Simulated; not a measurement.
System: CaCd$_{2}$As$_{2}$, space group P-3m1 (No. 164), 5 atoms in the cell, relaxed with r2SCAN; a = 4.409 Å, c = 7.192 Å (hexagonal axes). Starting point: PBE, built-in PAW set, no spin polarisation, no spin-orbit coupling, 6×6×2 k mesh, 420 eV cutoff, fixed occupations. Many-body step: G0W0 with empty bands 361, screening cutoff 120 eV and frequency treatment contour deformation.

In PBE the smallest gap over these k points is 0.27 eV, with direct gaps of 0.27 eV at Γ, 1.20 eV at A and 2.30 eV at M.

What does G0W0 give?

Over the k points that were corrected, the smallest gap goes from 0.27 eV in PBE (direct at Γ) to 0.69 eV in G0W0 (direct at Γ), a change of +0.42 eV. Counted from the valence top, the lowest empty level moves by +0.42 eV at Γ, +0.49 eV at A and +0.47 eV at M; over the 10 points that were corrected the shifts run from +0.42 to +0.68 eV: a spread of 0.26 eV on a mean of 0.54 eV, so one scissor shift doesn't describe this level. Only two empty levels a point were corrected, so a higher one could drop under them. The quasiparticle weight (renormalisation factor) lies between 0.70 and 0.74 for the top filled and first empty levels.

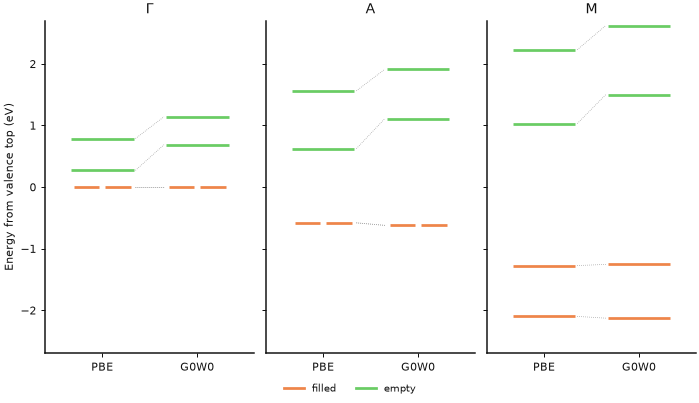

Levels at Γ, A and M in PBE and in G0W0, each set counted from its own valence top.

| k point | PBE direct gap (eV) | G0W0 direct gap (eV) |
| --- | --- | --- |
| Γ | 0.27 | 0.69 |
| A | 1.20 | 1.73 |
| M | 2.30 | 2.75 |

The k mesh is coarse (spacing up to 0.44 Å⁻¹), so the values aren't converged. The filled d shell of Cd makes such GW gaps lie low. The GW screening of so narrow a gap isn't settled on this k mesh. Spin-orbit coupling is left out, which matters for As. Bands, cutoffs and mesh are finite, so these values aren't at the basis limit.
